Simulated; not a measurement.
A periodic structure is given below.

```xyz
6
Lattice="3.3128 0.0000 0.0000 -1.6564 2.8690 0.0000 0.0000 0.0000 11.6063" Properties=species:S:1:pos:R:3 pbc="T T T"
Hf    1.6564    0.9563   10.4321
Hf    0.0000    1.9127    4.6290
Hf    1.6564    0.9563    6.9774
Hf    0.0000    1.9127    1.1742
S     0.0000    0.0000    8.7047
S     0.0000    0.0000    2.9016
```

### Summarise the structure in words.

The structure is one of Hf2S. The lattice is primitive hexagonal and the space group P6_3/mmc (No. 194). The cell has 6 atoms, namely 4 Hf, 2 S. Each Hf atom is coordinated by three Hf and three S (3.03 Å to Hf, 2.58 Å to S). Each S has six Hf in a trigonal prismatic arrangement at 2.58 Å. Some metal-metal contacts may not be counted. The bonds build a three-dimensional framework.

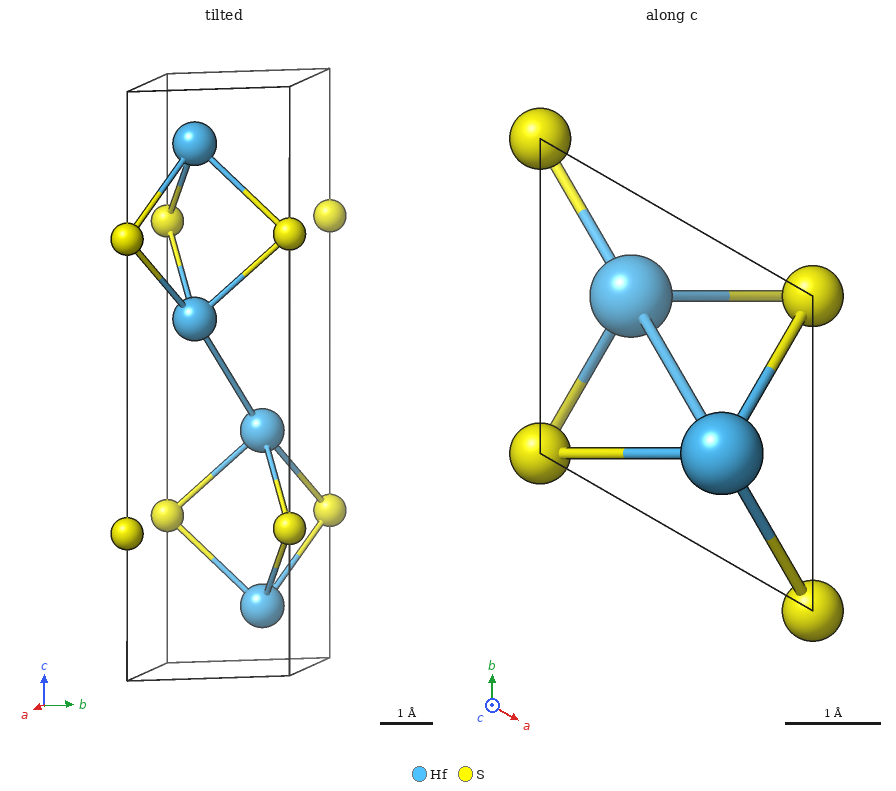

View slightly off an axis and along the c axis, drawn as a ball-and-stick model. The edges of the conventional unit cell are marked. Colours: hafnium blue, sulfur yellow.

The cell started as a structure listed in the Materials Project. Earlier steps of the study may have refined or changed the cell and positions. An electronic-structure calculation with the program was run on it.

The LDA elastic-constant run behind this (6 atoms in its input) took 2.8 min of wall time on 2 threads of AMD EPYC 7R43 (Zen 3), with a peak memory of 1.3 GiB. The command was `dft run input.yaml --threads 2 --pin off --max-ram 6144MiB --backend cpu --events-out ev --progress --plain --runs-dir out`. The host was shared, so the time is rough. The program was a development build.
